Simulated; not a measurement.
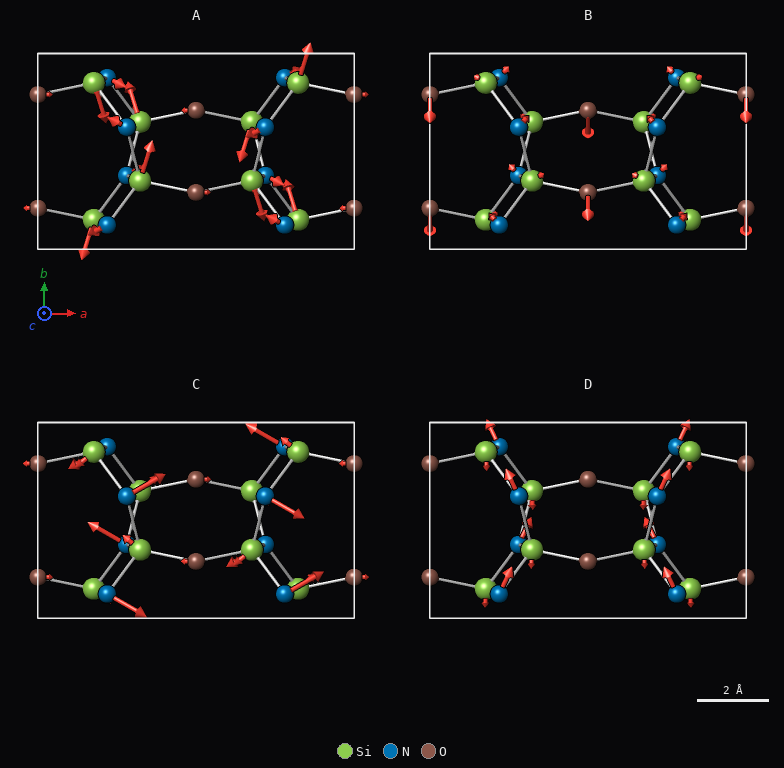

Four optical modes of crystalline Si2N2O at the zone centre, in no order. The red arrows are the displacements of the atoms (eigenvector over the root of the mass), of arbitrary overall length and sign. The picture is a ball-and-stick view of the conventional cell (2 times the calculation's cell), seen along the c axis. Lengths and directions refer to the drawn axes.

Theory: DFT PBE, scalar-relativistic, plane waves, PAW. Settings: plane-wave cutoff 420 eV; k-point mesh 6 × 6 × 6; occupations fixed; no spin polarisation.

Frequencies are those without the non-analytic (LO–TO) term.

Rank the modes by frequency, softest first.

Answer. B (308 cm⁻¹), C (388 cm⁻¹), A (600 cm⁻¹), D (889 cm⁻¹). B, B₂: It mainly bends the N–Si, O–Si bonds; the kinetic energy is shared as O 80 %, Si 10 %, N 10 %. C, A₂: Atoms of one kind move against one another, with no net shift of any sublattice; it mainly bends the N–Si, O–Si bonds; the kinetic energy is shared as N 76 %, Si 22 %, O 2 %. A, A₂: Atoms of one kind move against one another, with no net shift of any sublattice; the kinetic energy is shared as Si 88 %, N 11 %, O 1 %. D, B₂: It stretches the N–Si bonds (1.74 Å); the kinetic energy is shared as N 73 %, Si 27 %.

The PBE phonon run behind this took 5.3 min of wall time on 4 threads of AMD EPYC (Zen 3), with a peak memory of 2.1 GiB. The command was `dft run input.yaml --threads 4 --pin off --max-ram 12288MiB --backend cpu --events-out ev --progress --plain --runs-dir out`. The host was shared with other jobs. The program was a development build.
